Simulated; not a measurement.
Consider Ti$_{4}$Al$_{2}$CBr (slab).

```
CELL_PARAMETERS angstrom
4.14084 0.00000 0.00000
0.00000 4.14084 0.00000
0.00000 0.00000 23.14084
ATOMIC_POSITIONS crystal
Ti 0.50000 0.50000 0.36732
Al 0.00000 0.00000 0.36732
Ti 0.50000 0.00000 0.45530
Ti 0.00000 0.50000 0.45530
C 0.50000 0.50000 0.45438
Ti 0.50000 0.50000 0.54428
Al 0.00000 0.00000 0.53405
Br 0.50000 0.50000 0.64635
```

Relaxed with some atoms or directions held in place (force components of up to 0.5 eV/Å remain); computed without spin polarisation.

The calculation used an electronic-structure code, DFT PBEsol, scalar-relativistic, plane waves, PAW.

What will maps of the valence pseudo-density and electron localisation function show?

Ti–C (2.01 Å): the density is about 0.66 e/Å³ at the midpoint; the ELF peaks at about 0.75 in the valence shell of C, 0.6 Å from its nucleus, and is about 0.25 at the midpoint.
Ti–Br (2.36 Å): ρ at the midpoint is about 0.58 e/Å³; the ELF is about 0.50 at the midpoint.
Ti–C (2.08 Å): ρ at the midpoint is about 0.58 e/Å³; the ELF peaks at about 0.75 in the valence shell of C, 0.6 Å from its nucleus, and is about 0.25 at the midpoint.
Ti–Al (2.93 Å): ρ is about 0.19 e/Å³ halfway; the ELF is about 0.50 at the midpoint.

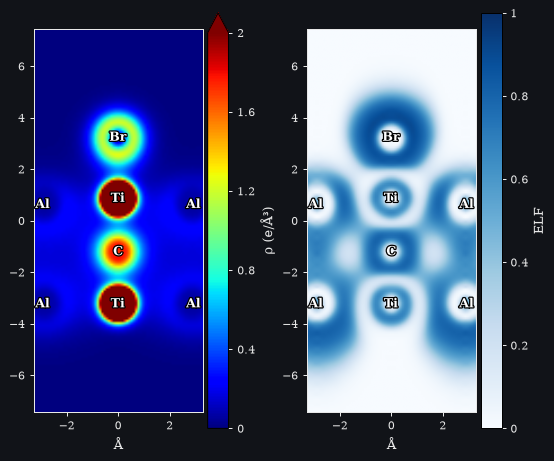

Computed valence pseudo-density and electron localisation function on the (110) plane of the calculation cell, a cut from vacuum to vacuum, in this order. 

Run time: the PBEsol relaxation behind this (8 atoms in its input) took 2.9 min of wall time on one thread of Intel Xeon Platinum 8259CL (Skylake/Cascade Lake), with a peak memory of 0.63 GiB. Command: `dft run input.yaml --threads 1 --pin off --max-ram 2560MiB --backend cpu --events-out ev --progress --plain --runs-dir out`. The host was shared, and the program was a development build.
